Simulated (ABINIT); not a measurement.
# Sn2Ir (Fm-3m) in ABINIT: reference runs

Reference runs on Sn2Ir: the cell as given and a disturbed copy.

Program: ABINIT 10.8.3 (patched build). These are calculated values, not measurements. Logs are shortened: lines on timing, memory, paths and dates and some standing lists are left out, and cuts for length are marked. The log counts tension as positive stress, the text compression.

## 1. The crystal as given

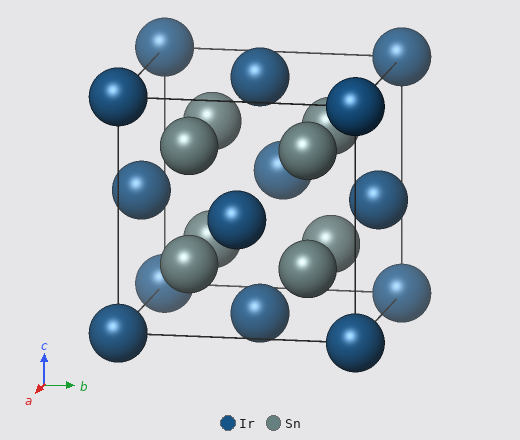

The structure, seen slightly off an axis (iridium blue, tin teal).

## 2. Single point, PBE

Input file run.abi:

```
pp_dirpath "./"
pseudos "Ir.GGA_PBE-JTH.xml, Sn.GGA_PBE-JTH.xml"

structure "poscar:POSCAR"
natom 3

ecut 22.0
pawecutdg 44.0

kptopt 1
ngkpt 7 7 7
nshiftk 1
shiftk 0.0 0.0 0.0

ixc 11

nband 26
occopt 3
tsmear 0.05 eV

nstep 100
tolvrs 1.0e-9

iomode 3
prtwf 0
prteig 0
prtebands 0
enunit 2
prtden 1
prtvha 1
prtvclmb 1
prtpot 1
```

Input file POSCAR:

```
Sn2Ir
1.0
    0.0000000000      3.1690000000      3.1690000000
    3.1690000000      0.0000000000      3.1690000000
    3.1690000000      3.1690000000      0.0000000000
Ir Sn
1 2
Direct
    0.0000000000      0.0000000000      0.0000000000  Ir
    0.7500000000      0.7500000000      0.7500000000  Sn
    0.2500000000      0.2500000000      0.2500000000  Sn
```

Potentials or basis: JTH PAW PBE v2.0.

Started as:

```console
$ abinit run.abi > log 2>&1
```

run.abo:

```text
.Version 10.8.3 of ABINIT
 Symmetries : space group Fm -3 m (#225); Bravais cF (face-center cubic)
================================================================================
 Values of the parameters that define the memory need of the present run
     intxc =       0    ionmov =       0      iscf =      17    lmnmax =      18
     lnmax =       6     mgfft =      36  mpssoang =       3    mqgrid =    3001
     natom =       3  nloc_mem =       2    nspden =       1   nspinor =       1
    nsppol =       1      nsym =      48    n1xccc =       1    ntypat =       2
    occopt =       3   xclevel =       2
       mpw =        2129          nfft =       46656          nkpt =          20
 PAW method is used; the additional fine FFT grid is defined by:
   mgfftf=        54    nfftf =    157464
================================================================================
================================================================================

--------------------------------------------------------------------------------
------------- Echo of variables that govern the present computation ------------
--------------------------------------------------------------------------------
 -outvars: echo values of preprocessed input variables --------
            acell      1.0000000000E+00  1.0000000000E+00  1.0000000000E+00 Bohr
              amu      1.92220000E+02  1.18710000E+02
             ecut      2.20000000E+01 Hartree
           enunit           2
              ixc          11
         kptrlatt        7    0    0      0    7    0      0    0    7
          kptrlen      5.92835421E+01
            natom           3
            nband          26
            ngfft          36      36      36
          ngfftdg          54      54      54
             nkpt          20
            nstep         100
             nsym          48
           ntypat           2
           occopt           3
        pawecutdg      4.40000000E+01 Hartree
         pawxcdev           0
        prtebands           0
           prteig           0
           prtpot           1
         prtvclmb           1
           prtvha           1
            prtwf           0
            rprim      0.0000000000E+00  5.9885420930E+00  5.9885420930E+00
                       5.9885420930E+00  0.0000000000E+00  5.9885420930E+00
                       5.9885420930E+00  5.9885420930E+00  0.0000000000E+00
          spgroup         225
           tolvrs      1.00000000E-09
           tsmear      1.83746611E-03 Hartree
            typat      1  2  2
           useylm           1
           xangst      0.0000000000E+00  0.0000000000E+00  0.0000000000E+00
                       4.7535000000E+00  4.7535000000E+00  4.7535000000E+00
                       1.5845000000E+00  1.5845000000E+00  1.5845000000E+00
            xcart      0.0000000000E+00  0.0000000000E+00  0.0000000000E+00
                       8.9828131395E+00  8.9828131395E+00  8.9828131395E+00
                       2.9942710465E+00  2.9942710465E+00  2.9942710465E+00
             xred      0.0000000000E+00  0.0000000000E+00  0.0000000000E+00
                       7.5000000000E-01  7.5000000000E-01  7.5000000000E-01
                       2.5000000000E-01  2.5000000000E-01  2.5000000000E-01
            znucl       77.00000   50.00000

================================================================================

 chkinp: Checking input parameters for consistency.

================================================================================
== DATASET  1 ==================================================================

--- !DatasetInfo
iteration_state: {dtset: 1, }
dimensions: {natom: 3, nkpt: 20, mband: 26, nsppol: 1, nspinor: 1, nspden: 1, mpw: 2129, }
cutoff_energies: {ecut:  22.0, pawecutdg:  44.0, }
electrons: {nelect:   4.30000000E+01, charge:   0.00000000E+00, occopt:   3.00000000E+00, tsmear:   1.83746611E-03, }
meta: {optdriver: 0, ionmov: 0, optcell: 0, iscf: 17, paral_kgb: 0, }
...

 Exchange-correlation functional for the present dataset will be:
  GGA: Perdew-Burke-Ernzerhof functional - ixc=11
  J.P.Perdew, K.Burke, M.Ernzerhof, PRL 77, 3865 (1996)

 Real(R)+Recip(G) space primitive vectors, cartesian coordinates (Bohr,Bohr^-1):
 R(1)=  0.0000000  5.9885421  5.9885421  G(1)= -0.0834928  0.0834928  0.0834928
 R(2)=  5.9885421  0.0000000  5.9885421  G(2)=  0.0834928 -0.0834928  0.0834928
 R(3)=  5.9885421  5.9885421  0.0000000  G(3)=  0.0834928  0.0834928 -0.0834928
 Unit cell volume ucvol=  4.2952982E+02 bohr^3
 Angles (23,13,12)=  6.00000000E+01  6.00000000E+01  6.00000000E+01 degrees

 Coarse grid specifications (used for wave-functions):

 getcut: wavevector=  0.0000  0.0000  0.0000  ngfft=  36  36  36
         ecut(hartree)=     22.000   => boxcut(ratio)=   2.01321

 Fine grid specifications (used for densities):

 getcut: wavevector=  0.0000  0.0000  0.0000  ngfft=  54  54  54
         ecut(hartree)=     44.000   => boxcut(ratio)=   2.13607

--- Pseudopotential description ------------------------------------------------
- pspini: atom type   1  psp file is ./Ir.GGA_PBE-JTH.xml
 Pseudopotential format is: paw10
 basis_size (lnmax)=  6 (lmn_size= 18), orbitals=   0   0   1   1   2   2
 Spheres core radius: rc_sph= 2.51065676
 Shapefunction is SIN type: shapef(r)=[sin(pi*r/rshp)/(pi*r/rshp)]**2
 Radius for shape functions =  2.20407242
 Compensation charge density is not taken into account in XC energy/potential

- pspini: atom type   2  psp file is ./Sn.GGA_PBE-JTH.xml
 Pseudopotential format is: paw10
 basis_size (lnmax)=  6 (lmn_size= 18), orbitals=   0   0   1   1   2   2
 Spheres core radius: rc_sph= 2.51086398
 Shapefunction is BESSEL type: shapef(r,l)=aa(1,l)*jl(q(1,l)*r)+aa(2,l)*jl(q(2,l)*r)
 Radius for shape functions =  1.40702157
 Compensation charge density is not taken into account in XC energy/potential

   3.71949779E+03                                ecore*ucvol(ha*bohr**3)
--------------------------------------------------------------------------------

[... 7 lines left out ...]

     iter   Etot(hartree)      deltaE(h)  residm     nres2
 ETOT  1  -214.44844644554    -2.144E+02 2.559E+00 1.245E+01
 ETOT  2  -216.51840542190    -2.070E+00 5.074E-02 6.671E+00
 ETOT  3  -216.50498130706     1.342E-02 2.131E-02 1.622E+00
 ETOT  4  -216.50478545488     1.959E-04 1.610E-02 8.195E-01
 ETOT  5  -216.50383324029     9.522E-04 1.439E-02 6.729E-02
 ETOT  6  -216.50385763717    -2.440E-05 5.416E-03 7.348E-03
 ETOT  7  -216.50393193954    -7.430E-05 4.011E-03 2.648E-03
 ETOT  8  -216.50393751419    -5.575E-06 2.148E-03 9.335E-05
 ETOT  9  -216.50394017729    -2.663E-06 1.751E-03 4.052E-05
 ETOT 10  -216.50394033656    -1.593E-07 9.239E-04 1.533E-06
 ETOT 11  -216.50394038371    -4.715E-08 8.494E-04 3.511E-07
 ETOT 12  -216.50394039363    -9.924E-09 1.146E-03 3.059E-07
 ETOT 13  -216.50394039541    -1.781E-09 5.814E-04 3.048E-09
 ETOT 14  -216.50394039607    -6.539E-10 1.303E-03 1.017E-08
 ETOT 15  -216.50394039621    -1.463E-10 6.512E-04 5.985E-09
 ETOT 16  -216.50394039627    -5.815E-11 1.355E-03 4.688E-09
 ETOT 17  -216.50394039642    -1.538E-10 6.417E-04 7.971E-08
 ETOT 18  -216.50394039630     1.197E-10 1.288E-03 1.167E-08
 ETOT 19  -216.50394039629     1.083E-11 5.688E-04 2.559E-09
 ETOT 20  -216.50394039629     4.064E-12 1.157E-03 2.757E-10

 At SCF step   20       nres2   =  2.76E-10 < tolvrs=  1.00E-09 =>converged.

 Cartesian components of stress tensor (hartree/bohr^3)
  sigma(1 1)= -1.78631671E-04  sigma(3 2)=  0.00000000E+00
  sigma(2 2)= -1.78631671E-04  sigma(3 1)=  0.00000000E+00
  sigma(3 3)= -1.78631671E-04  sigma(2 1)=  0.00000000E+00

--- !ResultsGS
iteration_state: {dtset: 1, }
comment   : Summary of ground state results
lattice_vectors:
- [  0.0000000,   5.9885421,   5.9885421, ]
- [  5.9885421,   0.0000000,   5.9885421, ]
- [  5.9885421,   5.9885421,   0.0000000, ]
lattice_lengths: [   8.46908,    8.46908,    8.46908, ]
lattice_angles: [ 60.000,  60.000,  60.000, ] # degrees, (23, 13, 12)
lattice_volume:   4.2952982E+02
convergence: {deltae:  4.064E-12, res2:  2.757E-10, residm:  1.157E-03, diffor: null, }
etotal    :  -2.16503940E+02
entropy   :   0.00000000E+00
fermie    :   3.22257653E-01
cartesian_stress_tensor: # hartree/bohr^3
- [ -1.78631671E-04,   0.00000000E+00,   0.00000000E+00, ]
- [  0.00000000E+00,  -1.78631671E-04,   0.00000000E+00, ]
- [  0.00000000E+00,   0.00000000E+00,  -1.78631671E-04, ]
pressure_GPa:   5.2555E+00
xred      :
- [  0.0000E+00,   0.0000E+00,   0.0000E+00, Ir]
- [  7.5000E-01,   7.5000E-01,   7.5000E-01, Sn]
- [  2.5000E-01,   2.5000E-01,   2.5000E-01, Sn]
cartesian_forces: # hartree/bohr
- [ -1.46364859E-30,   4.09821604E-31,   5.26913491E-31, ]
- [  1.87347019E-30,  -1.17091887E-31,  -1.40510264E-30, ]
- [ -4.09821604E-31,  -2.92729717E-31,   8.78189152E-31, ]
force_length_stats: {min:   1.01235400E-30, max:   2.34476321E-30, mean:   1.65526650E-30, }
...

 Integrated electronic density in atomic spheres:
 ------------------------------------------------
 Atom  Sphere_radius  Integrated_density
    1        2.51066         13.64007467
    2        2.51086         11.99684622
    3        2.51086         11.99684622

================================================================================

 ----iterations are completed or convergence reached----

 Mean square residual over all n,k,spin=   28.702E-07; max=  11.567E-04
 reduced coordinates (array xred) for    3 atoms
       0.000000000000      0.000000000000      0.000000000000
       0.750000000000      0.750000000000      0.750000000000
       0.250000000000      0.250000000000      0.250000000000
 rms dE/dt=  8.5017E-30; max dE/dt=  1.4725E-29; dE/dt below (all hartree)
    1       0.000000000000      0.000000000000      0.000000000000
    2       0.000000000000     -0.000000000000     -0.000000000000
    3       0.000000000000     -0.000000000000     -0.000000000000

 cartesian coordinates (angstrom) at end:
    1      0.00000000000000     0.00000000000000     0.00000000000000
    2      4.75350000000000     4.75350000000000     4.75350000000000
    3      1.58450000000000     1.58450000000000     1.58450000000000

 cartesian forces (hartree/bohr) at end:
    1     -0.00000000000000     0.00000000000000     0.00000000000000
    2      0.00000000000000    -0.00000000000000    -0.00000000000000
    3     -0.00000000000000    -0.00000000000000     0.00000000000000
 frms,max,avg= 1.0061276E-30 1.8734702E-30   0.000E+00  0.000E+00  0.000E+00 h/b

 cartesian forces (eV/Angstrom) at end:
    1     -0.00000000000000     0.00000000000000     0.00000000000000
    2      0.00000000000000    -0.00000000000000    -0.00000000000000
    3     -0.00000000000000    -0.00000000000000     0.00000000000000
 frms,max,avg= 5.1737159E-29 9.6337711E-29   0.000E+00  0.000E+00  0.000E+00 e/A
 length scales=  1.000000000000  1.000000000000  1.000000000000 bohr
              =  0.529177210544  0.529177210544  0.529177210544 angstroms
 Fermi (or HOMO) energy (hartree) =   0.32226   Average Vxc (hartree)=  -0.40771
 Eigenvalues (hartree) for nkpt=  20  k points:
 kpt#   1, nband= 26, wtk=  0.00292, kpt=  0.0000  0.0000  0.0000 (reduced coord)
  -1.46015   -1.46015   -1.46015   -0.46989   -0.46989   -0.46552   -0.46552   -0.46552
  -0.45969   -0.45969   -0.45969   -0.45480   -0.45480   -0.10237    0.16075    0.16075
   0.16075    0.24221    0.24355    0.24355    0.45544    0.45544    0.45544    0.46745
   0.46745    0.46745
      occupation numbers for kpt#   1
   2.00000    2.00000    2.00000    2.00000    2.00000    2.00000    2.00000    2.00000
   2.00000    2.00000    2.00000    2.00000    2.00000    2.00000    2.00000    2.00000
   2.00000    2.00000    2.00000    2.00000    0.00000    0.00000    0.00000    0.00000
   0.00000    0.00000
 prteigrs : prtvol=0 or 1, do not print more k-points.

 Fermi (or HOMO) energy (eV) =   8.76908   Average Vxc (eV)= -11.09443
 Eigenvalues (   eV  ) for nkpt=  20  k points:
 kpt#   1, nband= 26, wtk=  0.00292, kpt=  0.0000  0.0000  0.0000 (reduced coord)
 -39.73283  -39.73283  -39.73283  -12.78625  -12.78625  -12.66737  -12.66737  -12.66737
 -12.50885  -12.50885  -12.50885  -12.37570  -12.37570   -2.78551    4.37410    4.37410
   4.37410    6.59094    6.62723    6.62723   12.39312   12.39312   12.39312   12.72008
  12.72008   12.72008
 prteigrs : prtvol=0 or 1, do not print more k-points.

--- !EnergyTerms
iteration_state     : {dtset: 1, }
comment             : Components of total free energy in Hartree
kinetic             :  3.33054089566730E+01
hartree             :  6.15498908475335E+01
xc                  : -1.73612872596810E+01
Ewald energy        : -1.64049168578283E+02
psp_core            :  8.65946356570461E+00
local_psp           : -1.77394997799272E+02
PAW spherical_terms :  3.87870372310395E+01
internal            : -2.16503653036285E+02
'-kT*entropy'       : -2.85381527343199E-04
total_energy        : -2.16503938417813E+02
total_energy_eV     : -5.89137229206319E+03
...

--- !EnergyTermsDC
iteration_state     : {dtset: 1, }
comment             : '"Double-counting" decomposition of free energy'
band_energy         : -1.50138898177041E+01
Ewald energy        : -1.64049168578283E+02
psp_core            :  8.65946356570461E+00
xc_dc               : -6.53429102491517E+01
PAW spherical_terms :  1.92428500646715E+01
internal            : -2.16503655014763E+02
'-kT*entropy'       : -2.85381527343199E-04
total_energy_dc     : -2.16503940396290E+02
total_energy_dc_eV  : -5.89137234590029E+03
...

--- !EnergyTermsWithPAWCore
iteration_state     : {dtset: 1, }
comment             : 'Components of total free energy, including PAW core contributions'
Total energy        : -3.01825952188899E+04
Total energy DC     : -3.01825952208684E+04
Total energy (eV)   : -8.21310256407313E+05
Total energy DC (eV): -8.21310256461150E+05
...

 Cartesian components of stress tensor (hartree/bohr^3)
  sigma(1 1)= -1.78631671E-04  sigma(3 2)=  0.00000000E+00
  sigma(2 2)= -1.78631671E-04  sigma(3 1)=  0.00000000E+00
  sigma(3 3)= -1.78631671E-04  sigma(2 1)=  0.00000000E+00

-Cartesian components of stress tensor (GPa)         [Pressure=  5.2555E+00 GPa]
- sigma(1 1)= -5.25552519E+00  sigma(3 2)=  0.00000000E+00
- sigma(2 2)= -5.25552519E+00  sigma(3 1)=  0.00000000E+00
- sigma(3 3)= -5.25552519E+00  sigma(2 1)=  0.00000000E+00

== END DATASET(S) ==============================================================
================================================================================

 -outvars: echo values of variables after computation  --------
            acell      1.0000000000E+00  1.0000000000E+00  1.0000000000E+00 Bohr
           etotal     -2.1650394040E+02
            fcart     -1.4636485864E-30  4.0982160420E-31  5.2691349111E-31
                       1.8734701906E-30 -1.1709188691E-31 -1.4051026430E-30
                      -4.0982160420E-31 -2.9272971728E-31  8.7818915185E-31
            rprim      0.0000000000E+00  5.9885420930E+00  5.9885420930E+00
                       5.9885420930E+00  0.0000000000E+00  5.9885420930E+00
                       5.9885420930E+00  5.9885420930E+00  0.0000000000E+00
           strten     -1.7863167052E-04 -1.7863167052E-04 -1.7863167052E-04
                       0.0000000000E+00  0.0000000000E+00  0.0000000000E+00
           xangst      0.0000000000E+00  0.0000000000E+00  0.0000000000E+00
                       4.7535000000E+00  4.7535000000E+00  4.7535000000E+00
                       1.5845000000E+00  1.5845000000E+00  1.5845000000E+00
             xred      0.0000000000E+00  0.0000000000E+00  0.0000000000E+00
                       7.5000000000E-01  7.5000000000E-01  7.5000000000E-01
                       2.5000000000E-01  2.5000000000E-01  2.5000000000E-01
 Calculation completed.
```

Wall time 74 s (1 thread of Arm Neoverse V1, shared host); peak memory 0.17 GiB.

What came out:

| Quantity | Value |
| --- | --- |
| Free energy | -5891.3723 eV |
| Pressure | 5.3 GPa |
| Band gap on the k mesh | none (metal or under the smearing width) |
| Valence electrons inside the program's atomic spheres | Ir 13.64; Sn 12.00 |

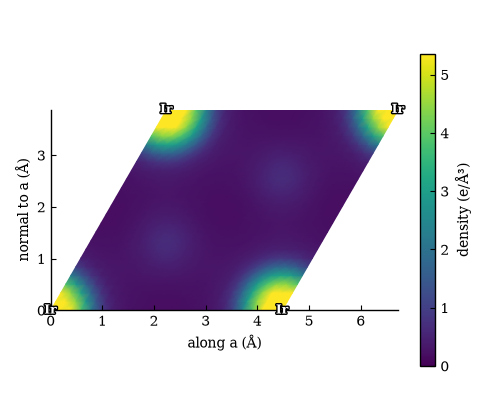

Electron density as the program wrote it (valence pseudo-density with compensation charges) in the ac plane at y = 0.000 (fractional), which holds Ir.

The run has no spin-orbit coupling, so splittings on Ir are missing.

(Continued in part 2 of 2.)
